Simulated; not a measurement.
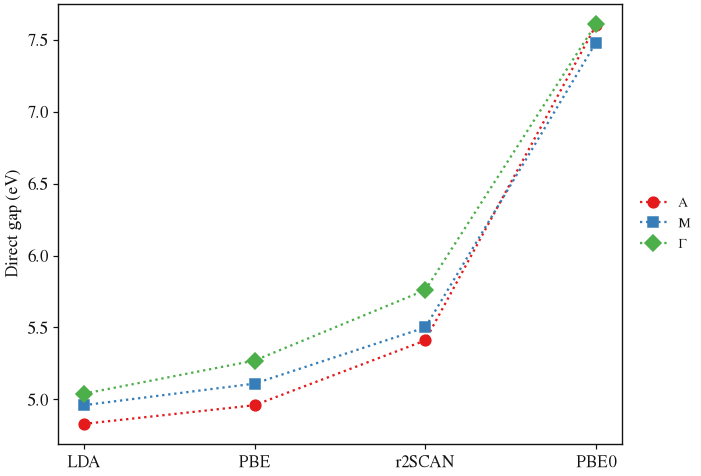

Direct gap at each named k point, by several methods on one cell of LaOF, space group P4/nmm (No. 129), 6 atoms in the cell, relaxed with r2SCAN; a = 4.077 Å, c = 5.825 Å (tetragonal axes). All runs are without spin-orbit coupling and carry no moments. The names follow the standardised cell of this lattice; in reduced coordinates of the cell that was run, A is (0.5, 0.5, 0.5) and M is (0.5, 0.5, 0). The smallest gap is indirect or lies off these points.

| method | program | A (eV) | M (eV) | Γ (eV) |
| --- | --- | --- | --- | --- |
| LDA | unnamed code | 4.83 | 4.96 | 5.04 |
| PBE | unnamed code | 4.96 | 5.11 | 5.27 |
| r2SCAN | unnamed code | 5.41 | 5.50 | 5.76 |
| PBE0 | unnamed code | 7.60 | 7.48 | 7.61 |

Q: Estimate the HSE06 values. It was run as: HSE06, built-in PAW set, 4×4×4 k mesh, 420 eV cutoff, fixed occupations.

A: HSE06 screens off the long-range part of PBE0's exact exchange, so it lies between PBE and PBE0, here 0.76 eV under PBE0 at A. HSE06 gives 6.84 eV at A, 6.72 eV at M and 6.88 eV at Γ, which is +1.88 eV from PBE at A.

Q: Does HSE06 open these direct gaps by one amount over PBE?

A: The shifts are +1.88 eV at A, +1.61 eV at M and +1.61 eV at Γ, and at points that aren't plotted +1.82 eV (Z), +1.96 eV (X) and +2.58 eV (R): over the named points that both runs hold, a spread of 0.97 eV on a mean of 1.91 eV, so one shift doesn't describe them.

Q: How do the methods rank at A?

A: From low to high: LDA 4.83, PBE 4.96, r2SCAN 5.41, HSE06 6.84, PBE0 7.60 eV.

Settings. LDA: built-in PAW set, 6×6×4 k mesh, 420 eV cutoff, fixed occupations. PBE: built-in PAW set, 6×6×4 k mesh, 420 eV cutoff, Fermi-Dirac smearing of 0.02 eV. r2SCAN: built-in PAW set, 6×6×4 k mesh, 500 eV cutoff, fixed occupations. PBE0: built-in PAW set, 4×4×4 k mesh, 420 eV cutoff, fixed occupations.

These are five of the 7 methods that were run on this cell. LDA, r2SCAN, HSE06 and PBE0: the PAW data sets were made with another functional. LDA, PBE and r2SCAN: semilocal functionals put the empty 4f levels of La too low. LDA, GGA and most meta-GGA functionals understate gaps. Over all k points computed the smallest gap is 4.46 eV in LDA, 4.60 eV in PBE, 5.05 eV in r2SCAN, 6.36 eV in HSE06 and 7.12 eV in PBE0. The names follow the standardised cell of this lattice; in reduced coordinates of the cell that was run, Z is (0, 0, 0.5), X is (0, 0.5, 0) and R is (0, 0.5, 0.5).

Wall-clock times with 6 atoms in the input: LDA single point, 3.2 s on 2 threads; PBE single point, 4.6 s on 4 threads; r2SCAN single point, 9.3 s on 4 threads; PBE0 single point, 91 s on one NVIDIA H100 GPU, with 2 threads; HSE06 single point, 3.8 min on 4 threads. They ran on 2 to 4 threads of AMD EPYC 7R13 (Zen 3) or Intel Xeon at 2.5 GHz (Skylake/Cascade Lake), plus one NVIDIA H100 GPU for one of the runs. Launch command of the longest: `dft run input.yaml --threads 4 --pin off --max-ram 4608MiB --backend cpu --events-out ev --progress --plain --runs-dir out`. This isn't a like-for-like benchmark. The hosts were shared, and the program was a development build.
